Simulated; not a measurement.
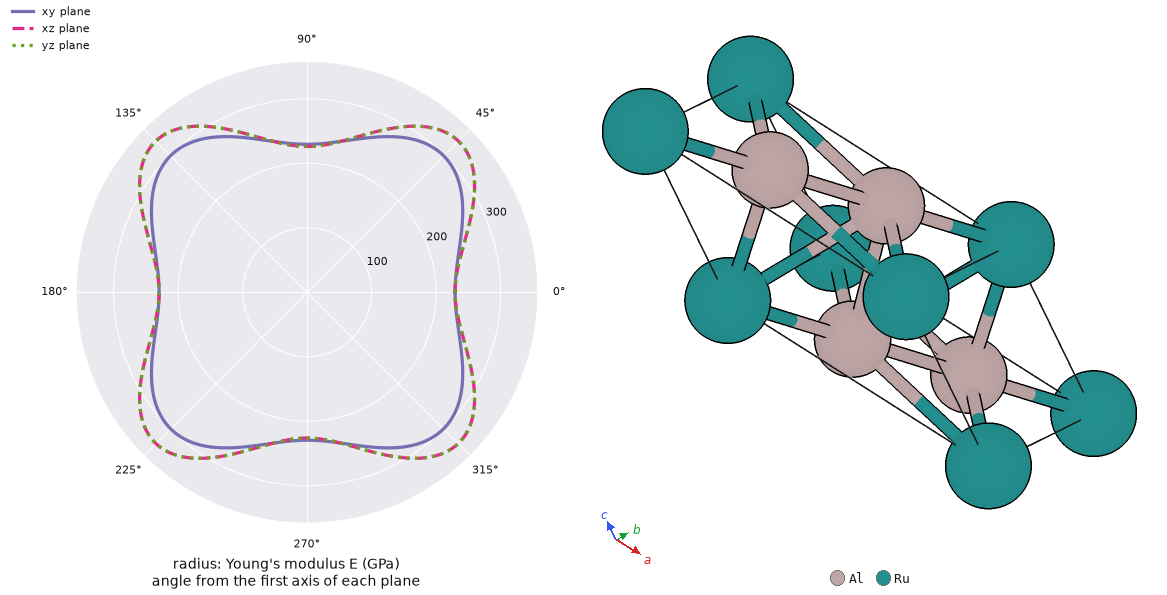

Young's modulus as a function of direction in the xy, xz and yz planes for Al₂Ru, space group I4/mmm (No. 139). The cell is drawn beside the plot.

Over all directions E runs from 226 to 371 GPa, a ratio of 1.64. E is 229 GPa along x, 229 GPa along y and 226 GPa along z, and 370 GPa along the body diagonal x + y + z. The Hill averages are K = 186 GPa and G = 126 GPa, Poisson's ratio 0.22; K/G = 1.48, below Pugh's empirical 1.75, a sign of brittle behaviour.

Calculation: elastic stress-strain coefficients at zero temperature from small strains of the given cell, Voigt order xx yy zz yz xz xy, Cartesian axes of the cell vectors; plane waves with PAW datasets, Γ-centred k mesh. Level: LDA, no spin polarisation.

wave cutoff 420 eV; k mesh 18×18×18; occupations Fermi–Dirac; smearing width 0.15 eV; ions relaxed; strain amplitude 0.005.

The given structure:
```yaml
crystal:
  lattice:
    - [-1.55099, 1.55099, 4.17097]
    - [1.55099, -1.55099, 4.17097]
    - [1.55099, 1.55099, -4.17097]
  atoms:
    - { symbol: Al, position: [0.65892, 0.65892, 0.00000] }
    - { symbol: Al, position: [0.34108, 0.34108, 0.00000] }
    - { symbol: Ru, position: [0.00000, 0.00000, 0.00000] }
```

Caveats: metal sensitive to the k mesh.

Run time: a run of the LDA elastic-constant calculation behind this (3 atoms in its input) needed 5.1 min of wall time on one thread of AMD EPYC 9R45 (Zen 5), with a peak memory of 1.2 GiB. Launch command: `dft run input.yaml --threads 1 --pin off --max-ram 3072MiB --backend cpu --events-out ev --progress --plain --runs-dir out`. The host was shared with other jobs. The program was a development build.
